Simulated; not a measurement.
# Nudged elastic band of Al16N16F (charge −1) (part 3 of 3)

The same run, continued: Al16N16F (defect cell, 33 atoms in the cell, total charge −1); DFT PBE, scalar-relativistic, plane waves, PAW, no spin polarisation; cutoff 420 eV, 2×2×2 k-mesh, Gaussian smearing of 0.02 eV. The structure derives from a Materials Project entry. It belongs to a series of runs on one base structure; here: climbing-image band for the jump of F by 2.51 A.

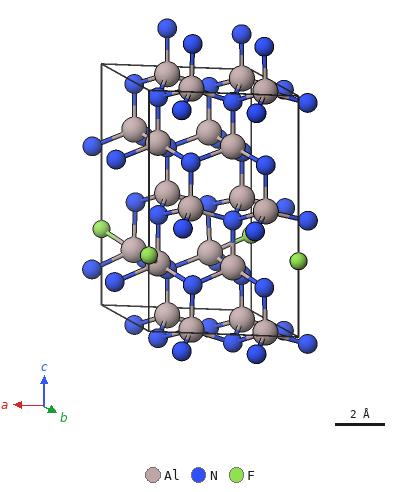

Fig. 1: The starting structure (ball-and-stick view of the cell of the calculation, seen at an oblique angle; bonded neighbours outside the cell are drawn too). An atom can appear more than once, as a periodic image.

## The last band as extended XYZ (Å, eV, eV/Å)
```
33
Lattice="-3.1302 -5.4217 0.0000 6.2604 0.0000 0.0000 0.0000 0.0000 10.0361" Properties=species:S:1:pos:R:3:forces:R:3 image=0 energy=-15584.67673
Al    0.0000   -1.7665    2.5105   -0.0002   0.0001   0.0026
Al    0.0000   -1.8070    7.5246    0.0001  -0.0066  -0.0073
Al    3.1302   -1.8072    2.4553   -0.0002  -0.0010   0.0095
Al    3.1302   -1.8072    7.4891   -0.0001  -0.0007  -0.0020
Al   -1.6001   -4.5383    2.5107   -0.0053  -0.0039   0.0010
Al   -1.5652   -4.5181    7.5249    0.0048   0.0033  -0.0089
Al    1.6001   -4.5383    2.5106    0.0043  -0.0036   0.0019
Al    1.5652   -4.5181    7.5248   -0.0049   0.0035  -0.0084
Al    4.7009   -0.9004    5.0132   -0.0018  -0.0006   0.0017
Al    4.6777   -0.9138   10.0019    0.0066   0.0036  -0.0143
Al    1.5595   -0.9004    5.0132    0.0018  -0.0004   0.0015
Al    1.5826   -0.9137   10.0019   -0.0064   0.0035  -0.0142
Al    3.1302   -3.6209    5.0131    0.0002   0.0014   0.0013
Al    3.1302   -3.5943   10.0021    0.0000  -0.0071  -0.0141
Al    0.0000   -3.6145    5.0936   -0.0002  -0.0003   0.0173
Al    0.0000   -3.6144   10.0535   -0.0002  -0.0004  -0.0090
N     0.0000   -1.8728    4.5073    0.0000   0.0047  -0.0065
N     0.0000   -1.8073    9.4244   -0.0001  -0.0019   0.0111
N     3.1302   -1.8072    4.4098    0.0000   0.0000  -0.0111
N     3.1302   -1.8074    9.3568    0.0001   0.0006   0.0020
N    -1.5084   -4.4853    4.5068   -0.0048  -0.0025  -0.0036
N    -1.5650   -4.5180    9.4245    0.0021   0.0011   0.0105
N     1.5083   -4.4853    4.5069    0.0043  -0.0022  -0.0042
N     1.5650   -4.5180    9.4245   -0.0020   0.0010   0.0106
N     4.6278   -0.9425    1.8198    0.0037   0.0024  -0.0026
N     4.6972   -0.9024    6.9298   -0.0001  -0.0006   0.0059
N     1.6326   -0.9425    1.8199   -0.0037   0.0025  -0.0028
N     1.5632   -0.9024    6.9298    0.0001  -0.0008   0.0061
N     3.1302   -3.5368    1.8201    0.0001  -0.0030  -0.0035
N     3.1302   -3.6167    6.9298   -0.0001   0.0008   0.0065
N     0.0000   -3.6144    1.9273    0.0003   0.0011   0.0065
N     0.0000   -3.6145    6.9960    0.0000   0.0001   0.0032
F    -0.0002   -0.0005    3.1597    0.0016   0.0058   0.0133
33
Lattice="-3.1302 -5.4217 0.0000 6.2604 0.0000 0.0000 0.0000 0.0000 10.0361" Properties=species:S:1:pos:R:3:forces:R:3 image=1 energy=-15584.00310
Al    0.0000   -1.7801    2.4584    0.0000   0.0422   0.0353
Al    0.0000   -1.8074    7.5482    0.0000  -0.0153  -0.0902
Al    3.1302   -1.8072    2.5512    0.0000  -0.0001  -0.3810
Al    3.1302   -1.8072    7.4739    0.0000   0.0000  -0.0509
Al   -1.5887   -4.5317    2.4584   -0.0366  -0.0212   0.0351
Al   -1.5650   -4.5180    7.5482    0.0133   0.0077  -0.0902
Al    1.5886   -4.5317    2.4584    0.0366  -0.0212   0.0352
Al    1.5650   -4.5180    7.5482   -0.0133   0.0077  -0.0902
Al    4.7117   -0.8942    5.0164   -0.0066  -0.0039  -0.0424
Al    4.6537   -0.9276   10.0353    0.0602   0.0348  -0.2294
Al    1.5487   -0.8942    5.0164    0.0066  -0.0039  -0.0424
Al    1.6067   -0.9276   10.0353   -0.0602   0.0348  -0.2294
Al    3.1302   -3.6334    5.0164    0.0000   0.0077  -0.0424
Al    3.1302   -3.5665   10.0353    0.0000  -0.0696  -0.2293
Al    0.0000   -3.6145    5.0226    0.0000   0.0000   0.1181
Al    0.0000   -3.6145   10.0585    0.0000   0.0000  -0.0622
N     0.0000   -1.8344    4.4395    0.0000  -0.1333   0.1138
N     0.0000   -1.8048    9.4533    0.0000  -0.0155  -0.1211
N     3.1302   -1.8072    4.4878    0.0000   0.0000  -0.2703
N     3.1302   -1.8072    9.3333    0.0000   0.0000  -0.0584
N    -1.5416   -4.5045    4.4395    0.1154   0.0667   0.1138
N    -1.5673   -4.5193    9.4533    0.0134   0.0077  -0.1211
N     1.5416   -4.5045    4.4395   -0.1154   0.0667   0.1138
N     1.5672   -4.5193    9.4533   -0.0134   0.0077  -0.1211
N     4.5604   -0.9815    1.8295    0.2731   0.1577  -0.2322
N     4.7085   -0.8960    6.9325   -0.0177  -0.0102  -0.0438
N     1.7000   -0.9815    1.8295   -0.2732   0.1578  -0.2322
N     1.5519   -0.8960    6.9325    0.0177  -0.0102  -0.0438
N     3.1302   -3.4587    1.8295    0.0000  -0.3156  -0.2321
N     3.1302   -3.6297    6.9325    0.0000   0.0204  -0.0437
N     0.0000   -3.6145    1.9186    0.0000   0.0000  -0.0494
N     0.0000   -3.6145    6.9568    0.0000   0.0000   0.0505
F     0.0000    0.0000    2.7761    0.0001   0.0003   2.5332
33
Lattice="-3.1302 -5.4217 0.0000 6.2604 0.0000 0.0000 0.0000 0.0000 10.0361" Properties=species:S:1:pos:R:3:forces:R:3 image=2 energy=-15582.51714
Al    0.0000   -1.7873    2.4399    0.0000  -0.0777   0.0056
Al    0.0000   -1.8045    7.5514    0.0000  -0.0070  -0.0448
Al    3.1302   -1.8072    2.6038    0.0001   0.0000  -0.3176
Al    3.1302   -1.8072    7.4704    0.0000   0.0000  -0.0465
Al   -1.5824   -4.5280    2.4399    0.0674   0.0388   0.0055
Al   -1.5674   -4.5194    7.5514    0.0061   0.0035  -0.0448
Al    1.5823   -4.5280    2.4399   -0.0673   0.0389   0.0056
Al    1.5674   -4.5194    7.5514   -0.0061   0.0035  -0.0448
Al    4.7126   -0.8936    5.0115    0.0005   0.0003  -0.0293
Al    4.6434   -0.9336   10.0620    0.0015   0.0009  -0.1813
Al    1.5478   -0.8936    5.0115   -0.0005   0.0002  -0.0294
Al    1.6170   -0.9336   10.0620   -0.0016   0.0009  -0.1812
Al    3.1302   -3.6344    5.0115    0.0000  -0.0005  -0.0294
Al    3.1302   -3.5545   10.0620    0.0000  -0.0019  -0.1812
Al    0.0000   -3.6145    4.9899    0.0000   0.0000   0.0531
Al    0.0000   -3.6145   10.0573    0.0000   0.0000  -0.0422
N     0.0000   -1.8115    4.4067    0.0000  -0.0661   0.0204
N     0.0000   -1.8020    9.4611    0.0000  -0.0041  -0.0746
N     3.1302   -1.8072    4.5214    0.0000   0.0000  -0.1957
N     3.1302   -1.8072    9.3305    0.0000   0.0000  -0.1177
N    -1.5614   -4.5159    4.4067    0.0572   0.0331   0.0204
N    -1.5696   -4.5207    9.4611    0.0036   0.0021  -0.0746
N     1.5614   -4.5159    4.4067   -0.0572   0.0331   0.0204
N     1.5696   -4.5207    9.4611   -0.0036   0.0021  -0.0746
N     4.5134   -1.0086    1.8570    0.1080   0.0624  -0.3764
N     4.7116   -0.8942    6.9271   -0.0049  -0.0028  -0.0442
N     1.7470   -1.0086    1.8570   -0.1081   0.0624  -0.3763
N     1.5488   -0.8942    6.9271    0.0049  -0.0028  -0.0442
N     3.1302   -3.4044    1.8570   -0.0001  -0.1249  -0.3764
N     3.1302   -3.6332    6.9271    0.0000   0.0056  -0.0442
N     0.0000   -3.6145    1.9138    0.0000   0.0000  -0.0390
N     0.0000   -3.6145    6.9349    0.0000   0.0000   0.0134
F     0.0000    0.0000    2.3282    0.0001   0.0003   2.8657
33
Lattice="-3.1302 -5.4217 0.0000 6.2604 0.0000 0.0000 0.0000 0.0000 10.0361" Properties=species:S:1:pos:R:3:forces:R:3 image=3 energy=-15581.72351
Al    0.0000   -1.7753    2.4261    0.0000   0.0006  -0.0016
Al    0.0000   -1.8034    7.5463    0.0000  -0.0007   0.0021
Al    3.1302   -1.8072    2.6415    0.0001   0.0001   0.0044
Al    3.1302   -1.8072    7.4657    0.0000   0.0000   0.0010
Al   -1.5927   -4.5340    2.4261   -0.0004  -0.0002  -0.0016
Al   -1.5685   -4.5200    7.5463    0.0006   0.0003   0.0021
Al    1.5927   -4.5340    2.4261    0.0005  -0.0003  -0.0016
Al    1.5684   -4.5200    7.5463   -0.0006   0.0003   0.0021
Al    4.7125   -0.8937    5.0042    0.0005   0.0003   0.0028
Al    4.6431   -0.9338   10.0778   -0.0007  -0.0004   0.0004
Al    1.5479   -0.8937    5.0042   -0.0005   0.0003   0.0028
Al    1.6173   -0.9338   10.0778    0.0007  -0.0004   0.0005
Al    3.1302   -3.6343    5.0042    0.0000  -0.0006   0.0027
Al    3.1302   -3.5542   10.0778    0.0000   0.0008   0.0005
Al    0.0000   -3.6145    4.9691    0.0000   0.0000   0.0001
Al    0.0000   -3.6145   10.0522    0.0000   0.0000  -0.0008
N     0.0000   -1.8015    4.3905    0.0000  -0.0020   0.0011
N     0.0000   -1.8013    9.4596    0.0000   0.0002  -0.0021
N     3.1302   -1.8072    4.5386    0.0000   0.0000  -0.0074
N     3.1302   -1.8072    9.3361    0.0000   0.0000   0.0006
N    -1.5701   -4.5210    4.3905    0.0017   0.0010   0.0011
N    -1.5703   -4.5210    9.4596   -0.0002  -0.0001  -0.0021
N     1.5701   -4.5210    4.3905   -0.0017   0.0010   0.0011
N     1.5702   -4.5210    9.4596    0.0002  -0.0001  -0.0021
N     4.4967   -1.0183    1.9034   -0.0013  -0.0008   0.0009
N     4.7123   -0.8938    6.9208   -0.0007  -0.0004  -0.0025
N     1.7637   -1.0183    1.9034    0.0011  -0.0009   0.0009
N     1.5481   -0.8938    6.9208    0.0007  -0.0004  -0.0025
N     3.1302   -3.3851    1.9034   -0.0001   0.0014   0.0008
N     3.1302   -3.6341    6.9208    0.0000   0.0008  -0.0025
N     0.0000   -3.6145    1.9067    0.0000   0.0000  -0.0010
N     0.0000   -3.6145    6.9197    0.0000   0.0000  -0.0007
F     0.0000    0.0000    1.8666    0.0000   0.0001   0.0006
33
Lattice="-3.1302 -5.4217 0.0000 6.2604 0.0000 0.0000 0.0000 0.0000 10.0361" Properties=species:S:1:pos:R:3:forces:R:3 image=4 energy=-15582.48804
Al    0.0000   -1.7707    2.4241    0.0000   0.0322   0.0734
Al    0.0000   -1.8058    7.5348    0.0000  -0.0156   0.0096
Al    3.1302   -1.8072    2.6594    0.0000   0.0000   0.2180
Al    3.1302   -1.8072    7.4674    0.0000   0.0000   0.1072
Al   -1.5967   -4.5363    2.4241   -0.0280  -0.0162   0.0733
Al   -1.5664   -4.5188    7.5348    0.0135   0.0078   0.0096
Al    1.5967   -4.5363    2.4241    0.0279  -0.0161   0.0734
Al    1.5663   -4.5188    7.5348   -0.0135   0.0078   0.0096
Al    4.7121   -0.8939    4.9981   -0.0029  -0.0017   0.0504
Al    4.6632   -0.9221   10.0829    0.1367   0.0789   0.1266
Al    1.5483   -0.8939    4.9981    0.0029  -0.0016   0.0504
Al    1.5972   -0.9221   10.0829   -0.1368   0.0789   0.1266
Al    3.1302   -3.6339    4.9981    0.0000   0.0033   0.0504
Al    3.1302   -3.5774   10.0829    0.0000  -0.1579   0.1267
Al    0.0000   -3.6145    4.9613    0.0000   0.0000   0.0347
Al    0.0000   -3.6145   10.0322    0.0000   0.0000  -0.0536
N     0.0000   -1.8015    4.3848    0.0000  -0.0008   0.0470
N     0.0000   -1.8103    9.4417    0.0000  -0.0630  -0.0383
N     3.1302   -1.8072    4.5427    0.0000   0.0000   0.1117
N     3.1302   -1.8072    9.3566    0.0001   0.0000   0.2266
N    -1.5701   -4.5210    4.3848    0.0007   0.0004   0.0472
N    -1.5624   -4.5165    9.4417    0.0546   0.0315  -0.0384
N     1.5701   -4.5210    4.3848   -0.0007   0.0004   0.0471
N     1.5624   -4.5165    9.4417   -0.0546   0.0315  -0.0384
N     4.5215   -1.0039    1.9583    0.1734   0.1001   0.4639
N     4.7112   -0.8944    6.9142   -0.0072  -0.0041   0.0387
N     1.7388   -1.0039    1.9583   -0.1735   0.1000   0.4640
N     1.5491   -0.8944    6.9142    0.0072  -0.0042   0.0387
N     3.1302   -3.4138    1.9583   -0.0001  -0.2002   0.4639
N     3.1302   -3.6329    6.9142    0.0000   0.0083   0.0387
N     0.0000   -3.6145    1.8935    0.0001   0.0001  -0.0016
N     0.0000   -3.6145    6.9038    0.0000   0.0000  -0.0240
F     0.0000    0.0000    1.4302    0.0001   0.0001  -2.9335
33
Lattice="-3.1302 -5.4217 0.0000 6.2604 0.0000 0.0000 0.0000 0.0000 10.0361" Properties=species:S:1:pos:R:3:forces:R:3 image=5 energy=-15583.99455
Al    0.0000   -1.7849    2.4500    0.0000  -0.0931   0.2523
Al    0.0000   -1.8126    7.5199    0.0000  -0.0441  -0.0132
Al    3.1302   -1.8072    2.6528    0.0000   0.0000   0.0425
Al    3.1302   -1.8072    7.4860    0.0000   0.0000   0.2096
Al   -1.5844   -4.5292    2.4500    0.0805   0.0465   0.2522
Al   -1.5605   -4.5154    7.5199    0.0382   0.0220  -0.0131
Al    1.5844   -4.5292    2.4500   -0.0806   0.0465   0.2523
Al    1.5605   -4.5154    7.5199   -0.0382   0.0221  -0.0132
Al    4.7096   -0.8954    4.9992   -0.0175  -0.0101   0.0932
Al    4.6986   -0.9017   10.0760    0.2309   0.1333   0.0400
Al    1.5508   -0.8954    4.9992    0.0174  -0.0100   0.0931
Al    1.5618   -0.9017   10.0760   -0.2311   0.1333   0.0399
Al    3.1302   -3.6309    4.9992    0.0000   0.0201   0.0931
Al    3.1302   -3.6183   10.0760   -0.0001  -0.2668   0.0400
Al    0.0000   -3.6145    4.9659    0.0000   0.0000   0.1148
Al    0.0000   -3.6145   10.0020    0.0000   0.0000  -0.1190
N     0.0000   -1.8049    4.3885    0.0000  -0.0227   0.1054
N     0.0000   -1.8371    9.4052    0.0000  -0.1752  -0.1572
N     3.1302   -1.8072    4.5343    0.0000   0.0000   0.0248
N     3.1302   -1.8072    9.3938    0.0001   0.0001   0.3237
N    -1.5672   -4.5192    4.3885    0.0197   0.0114   0.1056
N    -1.5393   -4.5031    9.4052    0.1518   0.0876  -0.1573
N     1.5671   -4.5192    4.3885   -0.0197   0.0114   0.1054
N     1.5392   -4.5031    9.4052   -0.1517   0.0876  -0.1572
N     4.5740   -0.9736    1.9966    0.3424   0.1977   0.3314
N     4.7080   -0.8963    6.9089   -0.0210  -0.0121   0.0460
N     1.6864   -0.9736    1.9965   -0.3424   0.1975   0.3315
N     1.5524   -0.8963    6.9089    0.0211  -0.0122   0.0461
N     3.1302   -3.4744    1.9965   -0.0001  -0.3952   0.3315
N     3.1302   -3.6291    6.9089    0.0000   0.0243   0.0461
N     0.0000   -3.6144    1.8840    0.0001   0.0001   0.0227
N     0.0000   -3.6145    6.8802    0.0000   0.0000  -0.0722
F    -0.0001    0.0000    1.0134    0.0001   0.0001  -2.6407
33
Lattice="-3.1302 -5.4217 0.0000 6.2604 0.0000 0.0000 0.0000 0.0000 10.0361" Properties=species:S:1:pos:R:3:forces:R:3 image=6 energy=-15584.67673
Al    0.0000   -1.8008    2.5042    0.0006  -0.0017   0.0015
Al    0.0000   -1.8275    7.4929   -0.0002   0.0073  -0.0142
Al    3.1301   -1.8073    2.5846   -0.0003   0.0000   0.0173
Al    3.1303   -1.8072    7.5445   -0.0004   0.0000  -0.0090
Al   -1.5707   -4.5213    2.5041    0.0013   0.0005   0.0013
Al   -1.5477   -4.5080    7.4931   -0.0061  -0.0036  -0.0141
Al    1.5707   -4.5213    2.5042   -0.0014   0.0012   0.0017
Al    1.5475   -4.5079    7.4929    0.0064  -0.0039  -0.0143
Al    4.6955   -0.9035    5.0156   -0.0056  -0.0034  -0.0073
Al    4.7306   -0.8832   10.0376   -0.0001   0.0002   0.0026
Al    1.5650   -0.9035    5.0158    0.0052  -0.0025  -0.0089
Al    1.5301   -0.8834   10.0378   -0.0060   0.0027   0.0010
Al    3.1302   -3.6146    5.0158    0.0006   0.0060  -0.0084
Al    3.1302   -3.6549   10.0377   -0.0010  -0.0056   0.0019
Al    0.0000   -3.6145    4.9801   -0.0006  -0.0002  -0.0020
Al    0.0000   -3.6144    9.9824   -0.0009  -0.0004   0.0095
N     0.0001   -1.8050    4.4208   -0.0006  -0.0005   0.0061
N     0.0000   -1.8851    9.3469    0.0003   0.0045  -0.0028
N     3.1302   -1.8072    4.4869    0.0001   0.0000   0.0032
N     3.1303   -1.8072    9.4544    0.0012   0.0003   0.0065
N    -1.5671   -4.5192    4.4207    0.0006   0.0005   0.0065
N    -1.4978   -4.4792    9.3472   -0.0025  -0.0016  -0.0035
N     1.5671   -4.5191    4.4208   -0.0006  -0.0002   0.0059
N     1.4976   -4.4791    9.3468    0.0039  -0.0020  -0.0026
N     4.6385   -0.9364    1.9982    0.0040   0.0023  -0.0065
N     4.6952   -0.9036    6.9153   -0.0016  -0.0009   0.0111
N     1.6218   -0.9364    1.9978   -0.0045   0.0029  -0.0036
N     1.5652   -0.9036    6.9155    0.0020  -0.0013   0.0105
N     3.1302   -3.5489    1.9979    0.0002  -0.0048  -0.0042
N     3.1302   -3.6144    6.9155   -0.0002   0.0022   0.0106
N     0.0000   -3.6145    1.9008    0.0001   0.0000  -0.0111
N    -0.0001   -3.6145    6.8477    0.0006   0.0002   0.0020
F    -0.0005   -0.0001    0.6507    0.0059   0.0015   0.0133
```

## Results in brief

- outcome: converged
- barrier, forward: 2.953 eV
- barrier, backward: 2.953 eV
- electrons treated: 136
- wall time: 4.4 min (CPU time 11 min)
- peak memory: 2.1 GiB

## Notes

The cell is charged and computed with a neutralising background, so its energy and pressure depend on the cell and aren't those of a real crystal. The order of the saddle point was not checked.
